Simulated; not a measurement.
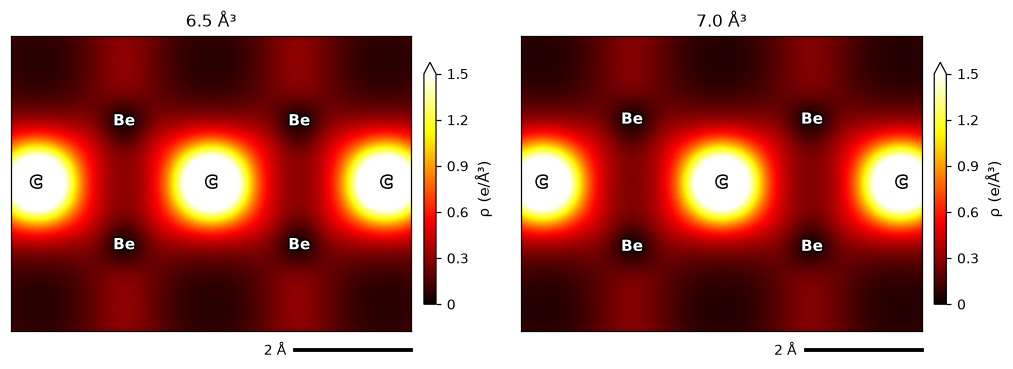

Be2C. The valence electron density of cells scaled evenly to different volumes (given per atom above each panel), on the (101̄) plane of each (indices in the axes of the cell below), at one length scale and on one colour scale.

Level of theory: Kohn-Sham DFT of a periodic cell, PBE, built-in PAW.

In a PAW calculation such maps are meaningful between the atoms, not at the nuclei.

The largest cell:

```
C Be
1.0
     0.00000    2.19349    2.19349
     2.19349    0.00000    2.19349
     2.19349    2.19349    0.00000
C Be
1 2
Direct
  0.00000 0.00000 0.00000
  0.75000 0.75000 0.75000
  0.25000 0.25000 0.25000
```

| volume (Å³/atom) | Be–C contact in the plane (Å) | ρ at its midpoint (e/Å³) | pressure (GPa) | gap on the mesh (eV) | 
| --- | --- | --- | --- | --- |
| 6.49 | 1.850 | 0.650 | 8.6 | 1.28 | 
| 6.90 | 1.887 | ? | ? | ? | 
| 7.04 | 1.900 | 0.596 | −7.6 | 1.25 | 

Q: What values belong in the row with question marks?

A: Over the known rows ln ρ falls by 1.73 per Å of Be–C distance (the line through the two), which gives 0.610 e/Å³ at 1.887 Å; the calculation gives 0.609 e/Å³. For the pressure, a straight line in volume between the neighbouring rows gives −3.5 GPa; the calculation gives −4.1, lower because pressure rises ever faster on compression. For the gap on the mesh, a straight line in volume between the neighbouring rows gives 1.26 eV; the calculation gives 1.26.

Time and hardware: 3 timed runs behind this (PBE single point; inputs of 3 atoms) needed 0.81 to 0.86 s of wall time each, on one thread of Intel Xeon at 2.3 GHz. Launch command: `dft run input.yaml --threads 1 --pin off --max-ram 3584MiB --backend cpu --events-out ev --progress --plain --runs-dir out`. The hosts were shared with other jobs. The program was a development build.
